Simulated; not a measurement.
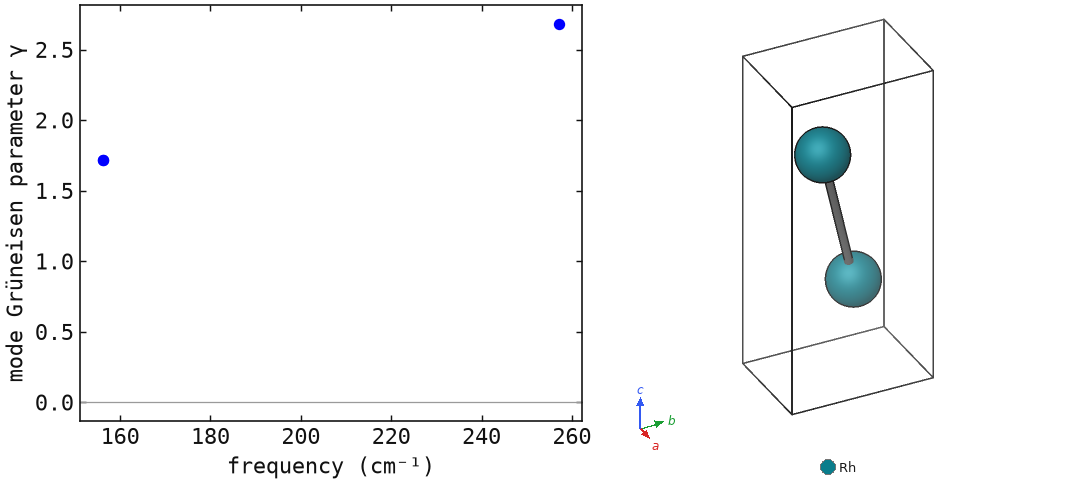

**Figure.** Mode Grüneisen parameters against frequency for Rh, space group P6_3/mmc (No. 194). The cell is drawn beside the plot.

They run from 1.72 to 2.68; none is negative, so every mode shown stiffens under compression.

How it was computed, with an electronic-structure code: mode Grüneisen parameters, minus d ln(frequency) over d ln(volume), from cells at 0.98 and 1.02 times the rest volume with shape and atoms relaxed, modes matched by rank; plane waves with PAW datasets, Γ-centred k mesh. Level: LDA, no spin polarisation.

wave cutoff 420 eV; k mesh 18×18×10; occupations Fermi–Dirac; smearing width 0.15 eV; phonon method linear response; q mesh 1×1×1.

Structure:
```xyz
2
Lattice="2.6723 0.0000 0.0000 -1.3362 2.3143 0.0000 0.0000 0.0000 4.3062" Properties=species:S:1:pos:R:3 pbc="T T T"
Rh    1.3362    0.7714    3.2297
Rh    0.0000    1.5429    1.0766
```

Caveats: metal sensitive to the k mesh.

Time and hardware: 6 timed runs behind this needed 9.1 to 39 s of wall time each (median 28 s), on one thread of Intel Xeon 6975P-C (Granite Rapids). The hosts were shared, and the program was a development build.
